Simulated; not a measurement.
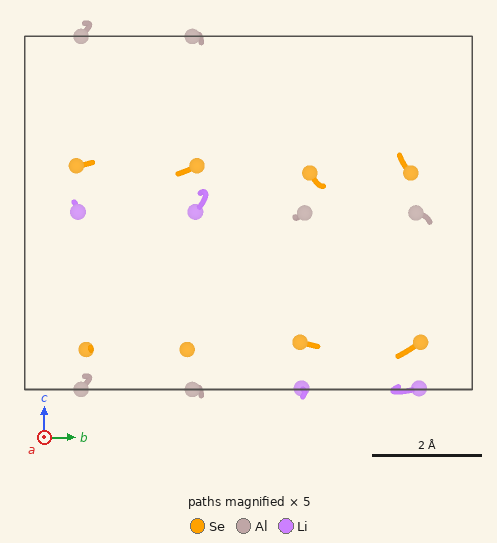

First-principles dynamics of a 16-atom cell of LiAlSe$_{2}$ (set up in Pna2_1), 40 fs long. Dots mark each atom's position at evenly spaced times, in the colour of its element; spheres stand at the starting positions. The excursions are magnified 5 times. Seen along the a axis in the simulation cell.

All numbers below come from DFT, PAW plane waves, PBE. Set-up: plane-wave cutoff 420 eV; k-point mesh 2 × 2 × 3; Fermi-Dirac smearing 0.1 eV; Nosé-Hoover thermostat (NVT); set temperature 100 K; time step 1 fs.

> Describe the motion.

Root-mean-square distances from the starting positions over the second half, with the common drift of all atoms taken out: Li 0.08 Å, Se 0.06 Å, Al 0.05 Å. The run lasts only 40 fs, too short to tell vibration from diffusion. The mean temperature in the second half is 71 K (standard deviation 8 K). The potential energy in the second half lies on average 3.7 meV per atom above the first frame. The conserved quantity stays between 0 and 0.0049 meV per atom of its start. A straight-line fit has a slope that amounts to +0.0023 meV per atom over 40 fs (under 0.1 % of the mean kinetic energy), and the ripple about it is under 0.1 % of the kinetic energy's fluctuation. With a drift under 2 % and a ripple under 7 %, the integration is accurate.

Cost: 4.9 min on 2 threads of Arm Neoverse V1 (shared host), peak memory 0.88 GiB.
